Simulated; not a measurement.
**What a change does: single-point calculation on CdTe**

System: CdTe (P1, 2 atoms in the cell).
Method of the first run: DFT PBEsol, scalar-relativistic, plane waves, PAW, PAW set soft_1, no spin polarisation.

The structure derives from an entry of the Crystallography Open Database. Text and figures count atoms from 1; the logs count them from 0 in places.

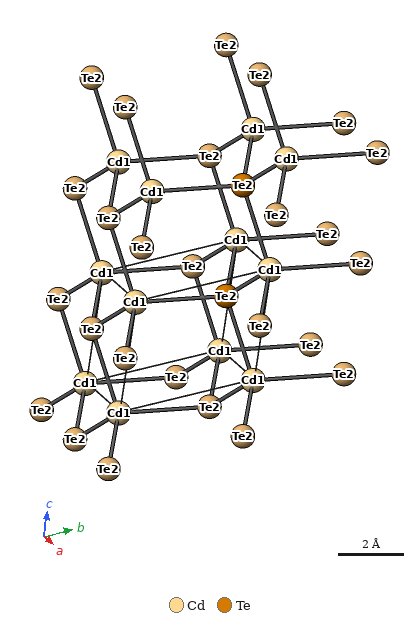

**Figure 1.** The structure as given in the input (ball-and-stick view of the cell of the calculation, repeated 1 × 1 × 2, seen slightly off an axis; neighbours outside the cell are drawn fainter; atoms are numbered from 1 in the order of the input). Near neighbours in the crystal (not all of them lie inside the picture): Cd has 4 Te at 2.73 to 2.89 Å; Te has 4 Cd at 2.73 to 2.89 Å.

Input, the first run:
```yaml
crystal:
  lattice:
    - [0.0, 3.2448076627, 3.2448076627]
    - [3.2448076627, 0.0, 3.2448076627]
    - [3.2448076627, 3.2448076627, 0.0]
  atoms:
    - { symbol: Cd, position: [0.0054240503, -0.0108481006, -0.0054240503] }
    - { symbol: Te, position: [0.7452214797, 0.7595570406, 0.7547785203] }
basis:
  ecutwfc: 420
kpoints:
  mp_grid: { grid: [8, 8, 8] }
hamiltonian:
  xc: pbesol
  pseudopotentials: { kind: paw, paw: { folder: soft_1 } }
scf:
  occupations: { method: gaussian, width: 0.05 }
output:
  forces: true
  stress: true
  eigenvalues: true
```

Launched with:
```bash
dft run input.yaml --threads 1 --pin off --max-ram 2048MiB --backend cpu --events-out ev --progress --plain --runs-dir out
```

Hardware: 1 thread of AMD EPYC (Zen 5), 64 GiB of memory available, shared host.

Output, shortened to warnings, some set-up lines, iterations and results (the first run):
```
Warning: [file] the record states the generating functional pbe (its physics header spells it `PBE`), which answers neither for hamiltonian.xc's functional nor for the pbesol family's — results may be inconsistent (PPs are generated against a specific XC)
Warning: [file] the record states the generating functional pbe (its physics header spells it `PBE`), which answers neither for hamiltonian.xc's functional nor for the pbesol family's — results may be inconsistent (PPs are generated against a specific XC)
Basis set: ecut = 420 eV, 1363 PW (Γ), exchange–correlation on 64×64×64 points (8 copies of the dense FFT grid, shifted against one another)
Symmetry: 1 space group operations
k-points: 260 of 512 (time reversal used)
Initial density: superposition of atomic densities (chi_scale 0.1, normalization cell, long waves kept (reshape's long-wave potential 0.00 eV rms))
[...]
SCF iter   1: F=—  HF=-15086.512619 eV  |F-HF|=—  |Δ(HF+E_count)|=         —  Δρ=1.98e-2  dr2=1.92e-1  ethr=3.10e-3  ⟨swp⟩=7.2  Hψ=28929  notcnv=0
SCF iter   2: F=—  HF=-15086.474750 eV  |F-HF|=—  |Δ(HF+E_count)|=   3.79e-2  Δρ=8.36e-3  dr2=4.06e-2  ethr=5.33e-4  ⟨swp⟩=3.0  Hψ=13742  notcnv=0
SCF iter   3: F=—  HF=-15086.474326 eV  |F-HF|=—  |Δ(HF+E_count)|=   4.24e-4  Δρ=4.01e-3  dr2=7.27e-3  ethr=1.13e-4  ⟨swp⟩=2.0  Hψ=8845  notcnv=0
SCF iter   4: F=—  HF=-15086.473940 eV  |F-HF|=—  |Δ(HF+E_count)|=   3.86e-4  Δρ=6.11e-4  dr2=1.18e-4  ethr=2.02e-5  ⟨swp⟩=2.3  Hψ=11368  notcnv=0
SCF iter   5: F=—  HF=-15086.473977 eV  |F-HF|=—  |Δ(HF+E_count)|=   3.73e-5  Δρ=1.55e-4  dr2=8.77e-6  ethr=3.29e-7  ⟨swp⟩=2.0  Hψ=9565  notcnv=0
SCF iter   6: F=—  HF=-15086.473965 eV  |F-HF|=—  |Δ(HF+E_count)|=   1.16e-5  Δρ=3.22e-5  dr2=3.43e-7  ethr=2.44e-8  ⟨swp⟩=2.0  Hψ=9360  notcnv=0
SCF iter   7: F=-15086.473966 eV  HF=-15086.473966 eV  |F-HF|=2.68e-9  |Δ(HF+E_count)|=   1.40e-7  Δρ=3.44e-6  dr2=9.20e-9  ethr=2.78e-10  ⟨swp⟩=7.2  Hψ=27884  notcnv=0
SCF 1 converged in 7 iterations: F = -15086.473966 eV  dr2 = 9.20e-9
SCF converged after 7 iterations
Free energy (F): -15086.473966 eV
Harris-Foulkes:  -15086.473966 eV  (|F-HF|=2.68e-9)
Internal energy: -15086.473966 eV  (E = F + TS)
E sigma→0 (E₀):  -15086.473966 eV
Fermi energy:    7.617549 eV
--- Per-component energies (eV) ---
  E_band       = -795.805915
  E_kinetic    = 613.303482
  E_local      = -5824.448424  (includes V_loc(G=0)·N_el)
  E_nonlocal   = 191.839761
  E_hartree    = 2738.029714
  E_xc         = -276.606856
  E_vxc        = -297.120951  (∫ρ·V_xc dr)
  E_paw        = -8624.626084  (= ΣΔE_a)
  E_vpaw       = -955.434608  (= ΣTr[D̂ρ^β])
  E_aug_tail   = 0.000380  (compensation charges beyond the density's cutoff)
  E_ewald      = -3904.682710
  E_core_change = 0.716772  (= ΣΔE_core)
  E_smearing   = -0.000000  (= −TS)
  E_closure    = -0.000000  (closes the sum)
  Σ components = -15086.473966   (vs F -15086.473966, Δ=0.00e0)
--- Forces (eV/Å), atoms counted from 1 ---
  atom   1  Cd     0.43386106     0.04832457     0.14894738
  atom   2  Te    -0.43387410    -0.04832386    -0.14895138
  max |Σ_I F_I| component: 1.30e-5 eV/Å
--- Stress (GPa, compression-positive) ---
        0.064394       0.454931       0.125056
        0.454931       0.223624       1.341952
        0.125056       1.341952       0.205202
  P = ⅓ Tr σ = 0.1644 GPa (1.644 kbar)
```

The input of the second run differs as follows (lines with − go, lines with + come):
```diff
-    - { symbol: Cd, position: [0.0054240503, -0.0108481006, -0.0054240503] }
-    - { symbol: Te, position: [0.7452214797, 0.7595570406, 0.7547785203] }
-basis:
-  ecutwfc: 420
+    - { symbol: Cd, position: [0.0054240503, -0.0216962012, -0.0054240503] }
+    - { symbol: Te, position: [0.7452214797, 0.7691140812, 0.7547785203] }
+  eigensolver: { kind: davidson }
```

Predict how the results change.

With the same functional and potentials, the second run lies 29.4 meV per atom higher (other lines of the input change too). The pressure goes from 0.16 to 0.57 GPa. The largest force goes from 0.461 to 0.906 eV/Å. The number of SCF iterations is the same. On the same kind of shared host the second run took about 1.5 times as long.

Output, shortened to warnings, some set-up lines, iterations and results (the second run):
```
Warning: [file] the record states the generating functional pbe (its physics header spells it `PBE`), which answers neither for hamiltonian.xc's functional nor for the pbesol family's — results may be inconsistent (PPs are generated against a specific XC)
Warning: [file] the record states the generating functional pbe (its physics header spells it `PBE`), which answers neither for hamiltonian.xc's functional nor for the pbesol family's — results may be inconsistent (PPs are generated against a specific XC)
Basis set: ecut = 420 eV, 1363 PW (Γ), exchange–correlation on 64×64×64 points (8 copies of the dense FFT grid, shifted against one another)
Symmetry: 1 space group operations
k-points: 260 of 512 (time reversal used)
Initial density: superposition of atomic densities (chi_scale 0.1, normalization cell, long waves kept (reshape's long-wave potential 0.00 eV rms))
[...]
SCF iter   1: F=—  HF=-15086.453202 eV  |F-HF|=—  |Δ(HF+E_count)|=         —  Δρ=1.98e-2  dr2=1.92e-1  ethr=5.38e-4  ⟨swp⟩=5.4  Hψ=33591  notcnv=0
SCF iter   2: F=—  HF=-15086.415170 eV  |F-HF|=—  |Δ(HF+E_count)|=   3.80e-2  Δρ=8.27e-3  dr2=3.96e-2  ethr=5.34e-4  ⟨swp⟩=3.1  Hψ=15684  notcnv=0  defer=8
SCF iter   3: F=—  HF=-15086.415930 eV  |F-HF|=—  |Δ(HF+E_count)|=   7.60e-4  Δρ=3.90e-3  dr2=7.48e-3  ethr=1.10e-4  ⟨swp⟩=3.1  Hψ=13469  notcnv=0  defer=14
SCF iter   4: F=—  HF=-15086.415075 eV  |F-HF|=—  |Δ(HF+E_count)|=   8.55e-4  Δρ=6.59e-4  dr2=1.31e-4  ethr=3.75e-7  ⟨swp⟩=4.0  Hψ=26437  notcnv=0
SCF iter   5: F=—  HF=-15086.415113 eV  |F-HF|=—  |Δ(HF+E_count)|=   3.75e-5  Δρ=1.60e-4  dr2=8.29e-6  ethr=3.63e-7  ⟨swp⟩=3.0  Hψ=12184  notcnv=0
SCF iter   6: F=—  HF=-15086.415116 eV  |F-HF|=—  |Δ(HF+E_count)|=   3.12e-6  Δρ=3.27e-5  dr2=3.62e-7  ethr=2.30e-8  ⟨swp⟩=3.0  Hψ=11070  notcnv=0
SCF iter   7: F=-15086.415116 eV  HF=-15086.415116 eV  |F-HF|=6.31e-9  |Δ(HF+E_count)|=   1.69e-7  Δρ=5.20e-6  dr2=1.90e-8  ethr=1.00e-9  ⟨swp⟩=3.2  Hψ=13719  notcnv=0
SCF 1 converged in 7 iterations: F = -15086.415116 eV  dr2 = 1.90e-8
  Residual-converged pass: ⟨swp⟩=3.8  Hψ=14609  notcnv=0  max |occ|·‖R‖ = 6.7e-6 eV (tolerance 6.7e-6 eV)  dr2=1.98e-8  dr2_onsite=3.90e-9  max |Δocc| = 6.7e-20
SCF converged after 7 iterations
Free energy (F): -15086.415116 eV
Harris-Foulkes:  -15086.415116 eV  (|F-HF|=6.31e-9)
Internal energy: -15086.415116 eV  (E = F + TS)
E sigma→0 (E₀):  -15086.415116 eV
Fermi energy:    7.645200 eV
--- Per-component energies (eV) ---
  E_band       = -796.376967
  E_kinetic    = 613.461353
  E_local      = -5831.328034  (includes V_loc(G=0)·N_el)
  E_nonlocal   = 191.863158
  E_hartree    = 2741.143684
  E_xc         = -276.657261
  E_vxc        = -297.187275  (∫ρ·V_xc dr)
  E_paw        = -8624.648563  (= ΣΔE_a)
  E_vpaw       = -955.476170  (= ΣTr[D̂ρ^β])
  E_aug_tail   = 0.000386  (compensation charges beyond the density's cutoff)
  E_ewald      = -3900.966611
  E_core_change = 0.716772  (= ΣΔE_core)
  E_smearing   = -0.000000  (= −TS)
  E_closure    = 0.000000  (closes the sum)
  Σ components = -15086.415116   (vs F -15086.415116, Δ=0.00e0)
--- Forces (eV/Å), atoms counted from 1 ---
  atom   1  Cd     0.73658242     0.24468190     0.46784793
  atom   2  Te    -0.73660469    -0.24469172    -0.46786164
  max |Σ_I F_I| component: 2.23e-5 eV/Å
--- Stress (GPa, compression-positive) ---
        0.318320       1.426181       0.620206
        1.426181       0.778558       2.302324
        0.620206       2.302324       0.599768
  P = ⅓ Tr σ = 0.5655 GPa (5.655 kbar)
```

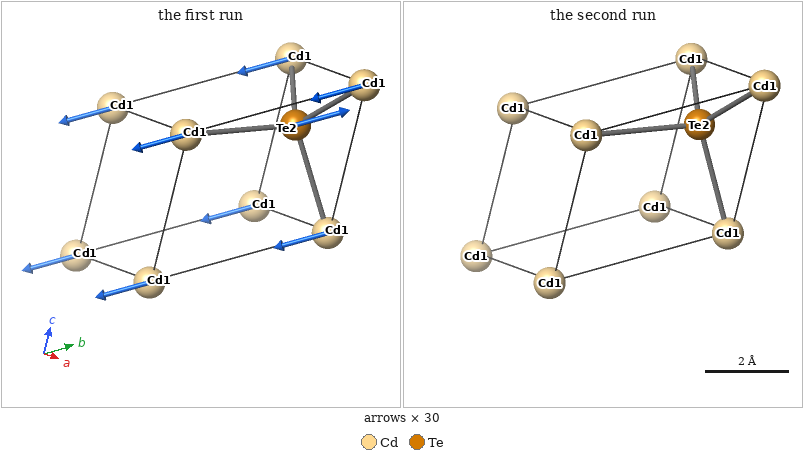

**Figure 2.** The two input geometries at one scale (ball-and-stick view of the cell of the calculation, seen slightly off an axis). The blue arrows on the first give the shifts of the atoms relative to the cell, with their mean removed, magnified 30 times. The largest moves, 0.047 Å, are those of Cd1 and Te2. Largest moves by element: Cd 0.047 Å, Te 0.047 Å. (The mean shift of all atoms is removed.) The cell stays as it was. Among the contacts that change: Cd1–Te2 2.887 → 2.965 Å.

The two runs side by side:

```csv
quantity,the first run,the second run
outcome,converged,converged
free energy per atom (eV),−7543.2370,−7543.2076
gap on the mesh (eV),0.59,0.57
pressure (GPa),0.16,0.57
largest force (eV/Å),0.461,0.906
SCF iterations,7,7
irreducible k-points,260,260
plane waves at Γ,1363,1363
wall time (shared host),12 s,18 s
```

For both runs: Warnings: the PAW datasets were made with another functional.
